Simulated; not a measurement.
**SiGe3: density, localisation and related maps**

Input file:

```
crystal:
  lattice:
    - [2.0032559043, 3.4697410068, 0.0]
    - [0.0, 0.0, 6.6108217309]
    - [6.0097677128, -3.4697410068, 0.0]
  atoms:
    - { symbol: Ge, position: [0.5, 0.0628334386, 0.1666666667] }
    - { symbol: Ge, position: [1.0, 0.0628334386, 0.6666666667] }
    - { symbol: Si, position: [0.5, 0.5628334386, 0.8333333333] }
    - { symbol: Si, position: [1.0, 0.5628334386, 0.3333333333] }
    - { symbol: Ge, position: [0.5, 0.4371665614, 0.1666666667] }
    - { symbol: Ge, position: [1.0, 0.4371665614, 0.6666666667] }
    - { symbol: Ge, position: [0.5, 0.9371665614, 0.8333333333] }
    - { symbol: Ge, position: [1.0, 0.9371665614, 0.3333333333] }
basis:
  ecutwfc: 420
kpoints:
  mp_grid: { grid: [10, 6, 6] }
hamiltonian:
  xc: pbe
scf:
  occupations: { method: gaussian, width: 0.1 }
output:
  forces: true
  stress: true
  eigenvalues: true
  write_density: true
  write_potential: true
  elf: true
  volumetric_format: npy
relax:
  adjacent_minimum: "off"
  f_tol: 0.015
  max_steps: 60
  cell: { stress_tol: 0.15 }
```

Command:

```sh
dft run input.yaml --threads 1 --pin off --max-ram 2560MiB --backend cpu --events-out ev --progress --plain --runs-dir out
```

The fields are those of the relaxed geometry.

Space group P3m1; a cell that goes back to a database of computed crystals (as listed there, or changed since), not necessarily the ambient phase.

Level of theory: DFT PBE, scalar-relativistic, plane waves, PAW.

The density is the valence pseudo-density of a PAW calculation; it isn't the true density close to the nuclei.

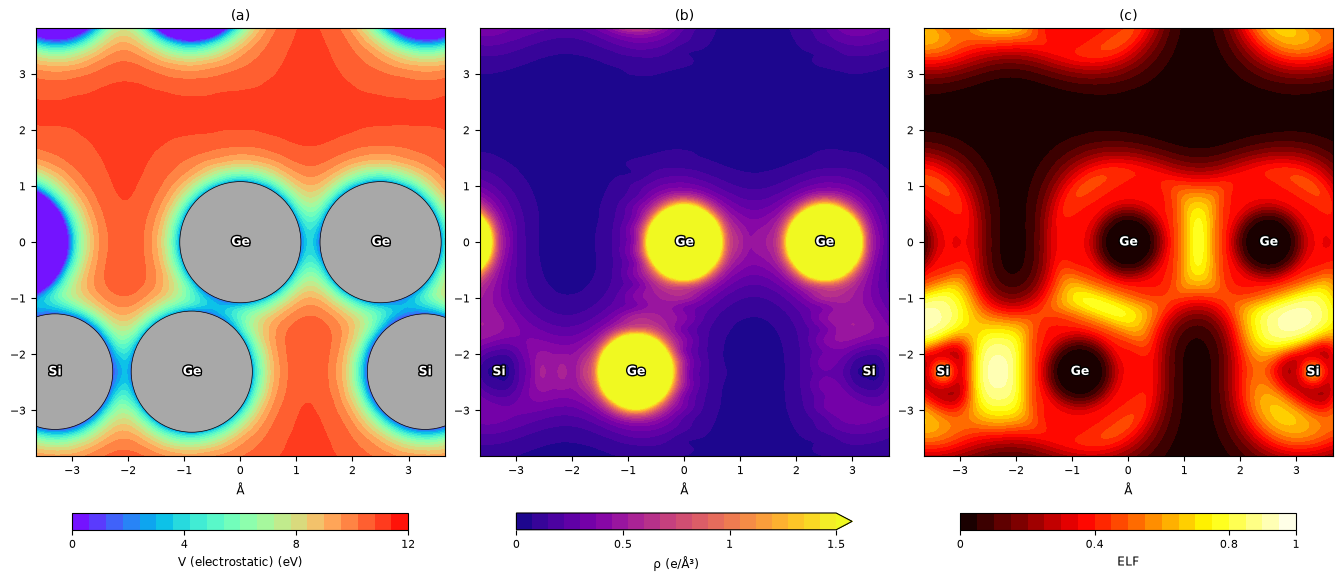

Figure 1. (a) electrostatic potential (local pseudopotential plus Hartree) felt by an electron; (b) valence pseudo-density; (c) ELF on the (100) plane of the calculation cell. Grey discs cover the atomic cores in the potential map.

### What does the map show?

The section cuts through Ge and Si sites. Si–Ge (2.44 Å): ρ at the midpoint is about 0.52 e/Å³; the ELF peaks at about 0.90 between the atoms. Ge–Ge (2.47 Å): ρ is about 0.49 e/Å³ halfway; the ELF peaks at about 0.80 between the atoms. Between the atoms the lowest density in this plane is 0.01 e/Å³. Outside the cores the potential energy rises away from the atoms and is highest about 2.6 Å from the nearest atoms; its zero is arbitrary.

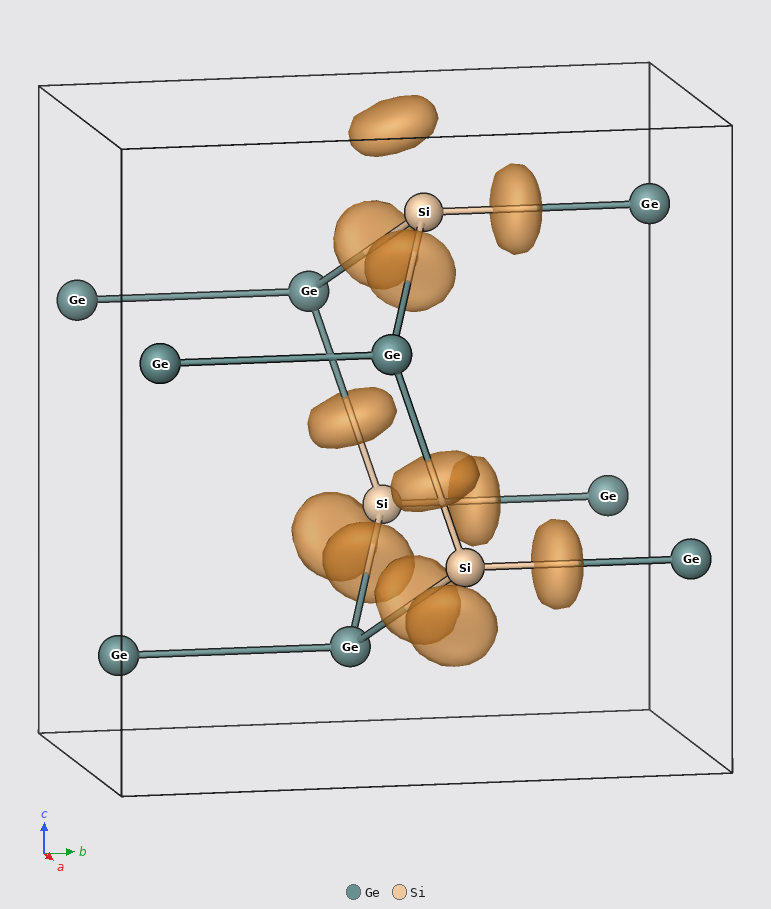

Figure 2. Isosurface of the electron localisation function at 0.85 (orange), seen slightly off an axis. Core shells and regions of very low density are left out. Sticks mark near contacts.

### What do the ELF domains correspond to?

The surface consists of eight regions between bonded Ge–Si atoms, counted in one cell of 8 atoms. Regions shared between cells count once.

### Does the calculation make it a metal, or give it a gap?

It is metallic or semimetallic at this level of theory: no gap opens.

Timing: the PBE cell relaxation behind this (8 atoms in its input) took 5.8 min of wall time on one thread of Intel Xeon 6975P-C (Granite Rapids), with a peak memory of 1 GiB. The host was shared with other jobs. The program was a development build.
